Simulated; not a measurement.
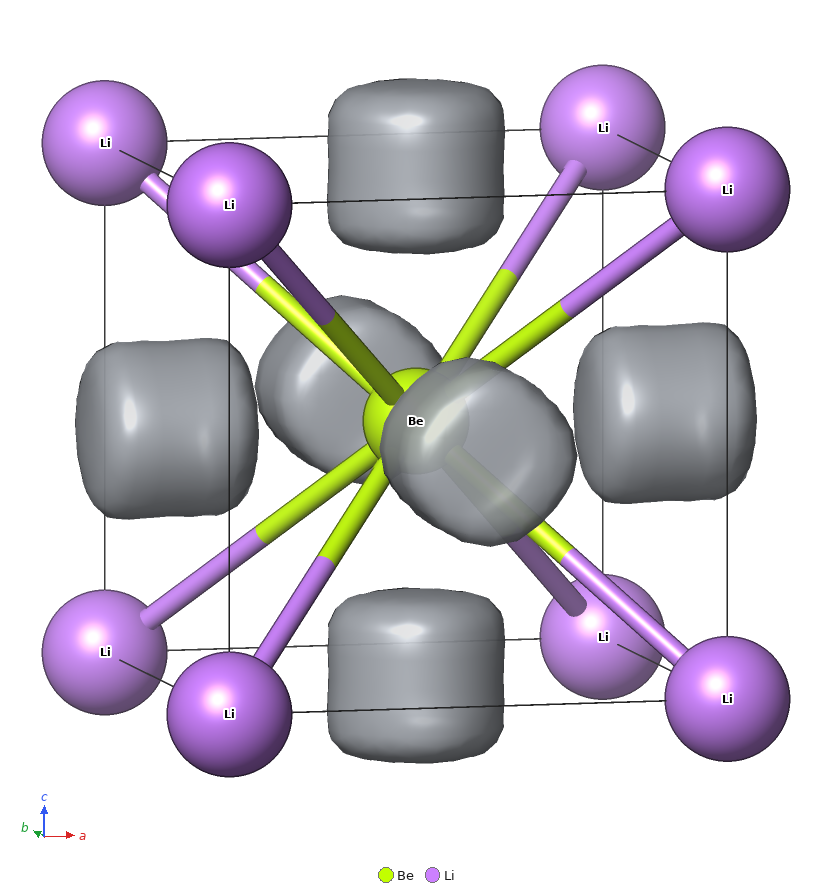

The picture shows: LiBe. Isosurface of the ELF at 0.7 (grey), seen slightly off an axis. Only the valence region is drawn (cores and ρ < 0.01 e/Å³ removed). Sticks mark near contacts.

Space group Pm-3m; a structure from a database of computed crystals, not necessarily the ambient phase.

The calculation used Kohn-Sham DFT of a periodic cell, PBE, built-in PAW.

In a PAW calculation such maps are meaningful between the atoms, not at the nuclei.

```yaml
crystal:
  lattice:
    - [2.79229, 0.00000, 0.00000]
    - [0.00000, 2.79229, 0.00000]
    - [0.00000, 0.00000, 2.79229]
  atoms:
    - { symbol: Be, position: [0.50000, 0.50000, 0.50000] }
    - { symbol: Li, position: [0.00000, 0.00000, 0.00000] }
```

Question: Identify the bonds, lone pairs and shells in this picture.

Answer: At this value the surface marks out three pockets between the atoms, centred on no nucleus (multi-centre or interstitial), counted in one cell of 2 atoms. Regions shared between cells count once. Profiles from the grid: Li–Be (2.42 Å): the ELF is about 0.50 at the midpoint.

Run time: the PBE single point behind this (2 atoms in its input) needed 0.51 s (wall time) on 2 threads of Intel Xeon 6975P-C (Granite Rapids), with a peak memory of 0.31 GiB. The host was shared, so the time is rough. The program was a development build.
